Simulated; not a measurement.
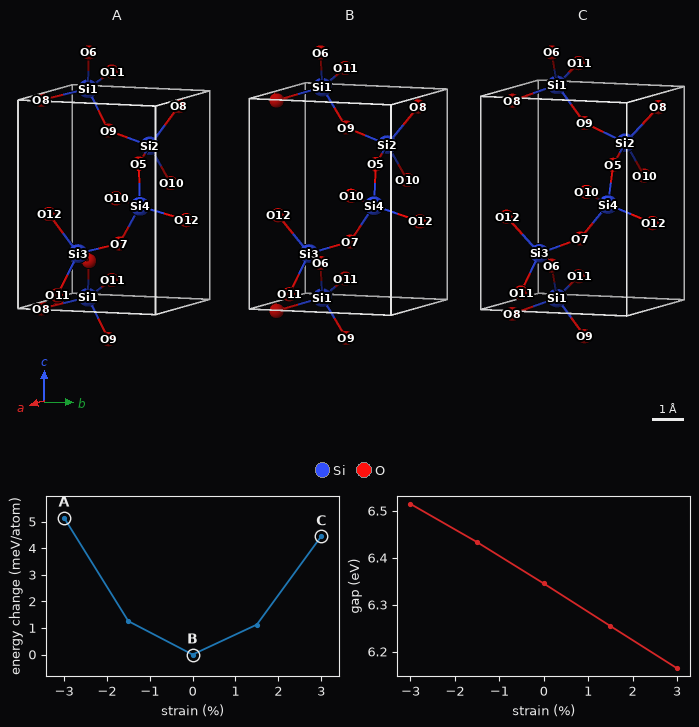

Members of a series of calculations on solid SiO2 (set up in P4_32_12), marked on the first curve. A ball-and-stick model of the cell of the calculation, seen slightly off an axis.

Theory: DFT r2SCAN, scalar-relativistic, plane waves, PAW. Set-up: plane-wave cutoff 500 eV; k-point mesh 6 × 6 × 4; occupations gaussian; smearing width 0.02 eV; no spin polarisation.

> Describe the series.

Biaxial strain in the a–b plane, c and atoms relaxed. A (strain −3.0 %): energy change 5.2 meV/atom, volume 13.34 Å³ per atom, gap 6.51 eV. B (strain 0.0 %): energy change 0.0 meV/atom, volume 14.31 Å³ per atom, gap 6.35 eV. C (strain 3.0 %): energy change 4.4 meV/atom, volume 15.38 Å³ per atom, gap 6.16 eV. The rest compares A with C. Cell: a = b 4.832 → 5.131 Å (+6.2 %), c 6.858 → 7.010 Å (+2.2 %). Volume +15.3 %. 

Timing: 5 of the runs behind this (inputs of 12 atoms) took 18 s to 2.3 min of wall time each (median 1.9 min), on 2 threads of Arm Neoverse V2 or virtual AMD Turin (Zen 5). The hosts were shared, and the program was a development build.
